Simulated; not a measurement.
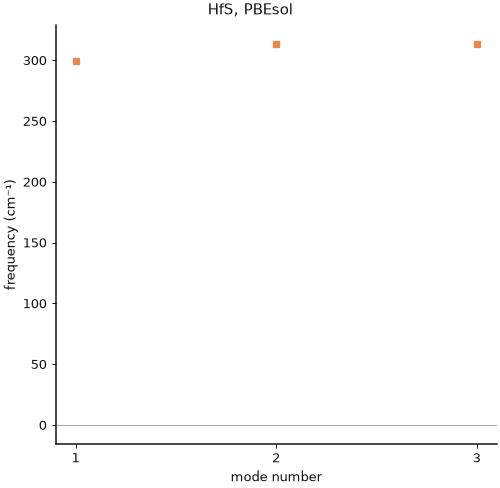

Method: harmonic phonon frequencies at the zone centre with atoms at rest in the given cell, without the long-range term of polar modes, the three translations left out, imaginary frequencies are negative; plane waves with PAW datasets, Γ-centred k mesh. Level: PBEsol, no spin polarisation.

- wave cutoff: 420 eV
- k mesh: 12×12×12
- occupations: Fermi–Dirac
- smearing width: 0.15 eV
- volume relative to the relaxed cell: 1.02
- phonon method: linear response

Starting cell:
```
CELL_PARAMETERS angstrom
3.38404 0.00000 0.00000
-1.69202 2.93066 0.00000
0.00000 0.00000 3.42347
ATOMIC_POSITIONS crystal
Hf 0.00000 0.00000 0.00000
S 0.66667 0.33333 0.50000
```

Figure. Zone-centre optical phonon frequencies (the three acoustic modes are left out) for HfS, space group P-6m2 (No. 187).

No frequency is imaginary, so the structure is stable to these displacements (zone-boundary modes weren't tested here). The highest mode lies at 313.0 cm⁻¹. The optical modes lie at 299.8, 313.0 (×2) cm⁻¹.

Note: metal sensitive to the k mesh.

Input of the run:
```
crystal:
  lattice:
    - [3.3840376355, 0.0, 0.0]
    - [-1.6920188178, 2.9306625597, 0.0]
    - [0.0, 0.0, 3.4234733229]
  atoms:
    - { symbol: Hf, position: [0.0, 0.0, 0.0] }
    - { symbol: S, position: [0.6666666667, 0.3333333333, 0.5] }
basis:
  ecutwfc: 420
kpoints:
  mp_grid: { grid: [12, 12, 12] }
hamiltonian:
  xc: pbesol
scf:
  occupations: { method: fermi_dirac, width: 0.15 }
output:
  eigenvalues: true
phonons:
  method: dfpt
  eigenvectors: true
```

Command:
```bash
dft run input.yaml --threads 1 --pin off --max-ram 3072MiB --backend cpu --events-out ev --progress --plain --runs-dir out
```

The PBEsol phonon run behind this took 97 s (wall time) on one thread of Arm Neoverse V1, with a peak memory of 0.89 GiB. The host was shared with other jobs. The program was a development build.
